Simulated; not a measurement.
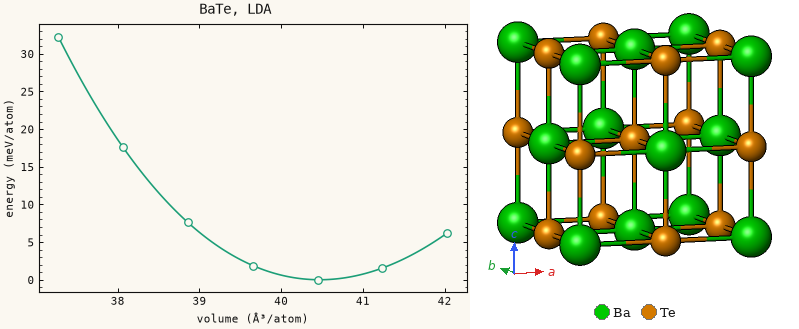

The picture above shows the energy against volume for BaTe, space group Fm-3m (No. 225). The conventional cell is drawn beside the plot.

The given structure:
```
Ba Te
1.0
     0.00000    3.41000    3.41000
     3.41000    0.00000    3.41000
     3.41000    3.41000    0.00000
Ba Te
1 1
Direct
  0.00000 0.00000 0.00000
  0.50000 0.50000 0.50000
```

Method: all-electron LAPW DFT, no spin polarisation; energies at scaled volumes of the given cell, shape and fractions fixed, counted from the fit's minimum, third-order Birch-Murnaghan fit. Level: LDA.

| setting | value |
| --- | --- |
| k mesh | 7×7×7 |
| occupations | Fermi–Dirac |
| smearing width | 0.05 eV |
| potentials | all electron LAPW, scalar relativistic |
| program settings | basis error eV/atom 0.001 |

This calculation gives: equilibrium volume 40.47 Å³/atom and bulk modulus 35.3 GPa.

Now Te is replaced by O on all its sites, which gives BaO in the same structure. The second calculation uses k mesh 8×8×8. Predict the effect.

The equilibrium volume falls from 40.47 to 20.06 Å³/atom (−50 %) and the bulk modulus rises from 35.3 to 85.8 GPa (+143 %).

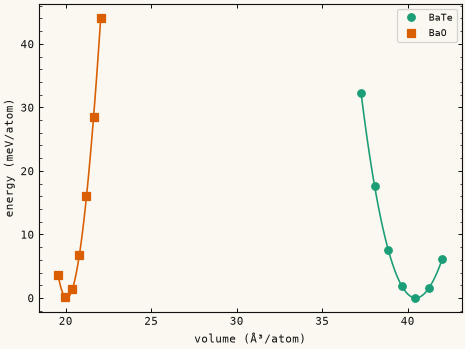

The two results together.

V0 and the bulk modulus come from third-order Birch–Murnaghan fits.

Of two timed runs behind this (LDA equation of state; inputs of 2 atoms), the shorter took 23 s of wall time and the longer 26 s, on one thread of Intel Xeon 6975P-C (Granite Rapids). The hosts were shared, and the program was a development build.
